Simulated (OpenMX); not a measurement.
## A series of single points on BP

System: BP (2 atoms in the cell).
Method: Kohn-Sham DFT of a periodic cell, PBE, OpenMX 2013 PBE set, no spin polarisation (OpenMX 3.8.5).

The 7 runs differ only in the geometry, by an even scaling of the cell at fixed fractional positions. The structure derives from an entry of the Crystallography Open Database.

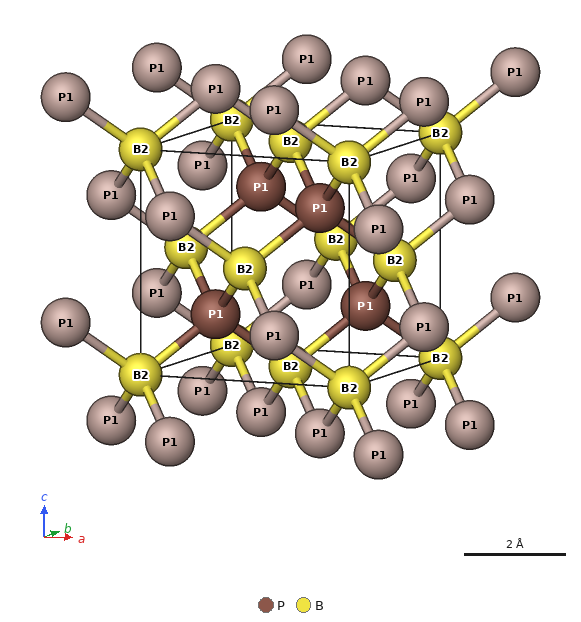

Figure 1. The structure of run 4 (ball-and-stick view of the cell 4 times as large as that of the calculation, set on its symmetry axes, seen slightly off an axis; neighbours outside the cell are drawn fainter; atoms are numbered from 1 in the order of the input).

### Input of run 4
```
System.CurrrentDirectory             ./
System.Name                          BP
DATA.PATH                            ./DFT_DATA13
level.of.stdout                      1
level.of.fileout                     0
Species.Number                       2
<Definition.of.Atomic.Species
  P   P7.0-s2p2d1f1          P_PBE13
  B   B7.0-s2p2d1            B_PBE13
Definition.of.Atomic.Species>

Atoms.Number                         2
Atoms.SpeciesAndCoordinates.Unit     FRAC
<Atoms.SpeciesAndCoordinates
    1  P     0.7500000000    0.7500000000    0.7500000000   2.500  2.500
    2  B     0.0000000000    0.0000000000    0.0000000000   1.500  1.500
Atoms.SpeciesAndCoordinates>

Atoms.UnitVectors.Unit               Ang
<Atoms.UnitVectors
     0.0000000000    2.2690000000    2.2690000000
     2.2690000000    0.0000000000    2.2690000000
     2.2690000000    2.2690000000    0.0000000000
Atoms.UnitVectors>

scf.XcType                           GGA-PBE
scf.SpinPolarization                 off
scf.ElectronicTemperature            580.226
scf.energycutoff                     300.0
scf.maxIter                          100
scf.EigenvalueSolver                 band
scf.Kgrid                            11 11 11
scf.Mixing.Type                      rmm-diisk
scf.Init.Mixing.Weight               0.05
scf.Min.Mixing.Weight                0.001
scf.Max.Mixing.Weight                0.3
scf.Mixing.History                   25
scf.Mixing.StartPulay                8
scf.criterion                        1.0e-8
scf.stress.tensor                    on
MD.Type                              nomd
```

Command:
```bash
openmx BP.dat -nt 1 > BP.std
```

Run 6 has the same physical settings and fractional positions; its lattice vectors (Å) are:
```
   0.000000    2.298859    2.298859
   2.298859    0.000000    2.298859
   2.298859    2.298859    0.000000
```

### Results, with one run withheld

```csv
run,volume per atom (Å³),"free energy per atom, from the lowest run given (meV)",gap on the mesh (eV)
1,10.981,28.20,1.21
2,11.214,13.13,1.25
3,11.448,3.91,1.29
4,11.682,0.00,1.32
5,11.915,0.91,1.35
6,12.149,?,?
7,12.383,15.46,1.42
```

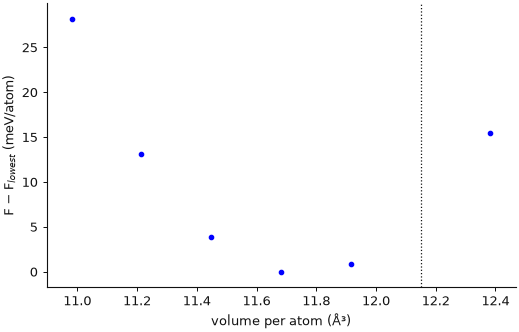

Figure 2. Free energy per atom of the runs given; the dotted line marks run 6.

What should run 6 give?

A cubic polynomial in V^(−2/3) (the Birch–Murnaghan form), fitted to the 6 runs given, misses them by at most 0.01 meV per atom. With x = V^(−2/3) − 0.19527 Å⁻², it reads F = 0.94385 + 1279.6 x + 3.552e+05 x² − 30108 x³ (meV per atom). At run 6 it gives 6.20 meV per atom, and the run itself gives 6.20. The fit has its minimum at 11.751 Å³ per atom, where V d²F/dV² gives 161 GPa: the bulk modulus at this level, since symmetry fixes the shape and the positions. The gap on the mesh goes, without turning, from 1.21 eV in run 1 to 1.42 eV in run 7; run 6 has 1.39 eV. These are gaps of this functional on this mesh, which can miss the band edges; they aren't the measured gap.

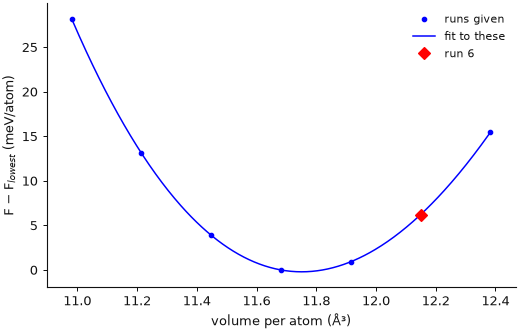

Figure 3. The fit and the withheld run.

### Some lines of the output (run 6)
```
[...]
  Cell_Volume =    163.969597258318 (Bohr^3)
        Total energy (Hartree) at MD = 1
   kloop=0
   kloop=1
   kloop=665
```

Notes: With a small basis of atomic orbitals these values can differ much from converged plane-wave results.

Time and hardware: 7 timed runs behind this (PBE single point; inputs of 2 atoms) needed 80 to 90 s of wall time each (median 85 s), on one thread of Arm Neoverse V2. The hosts were shared with other jobs.
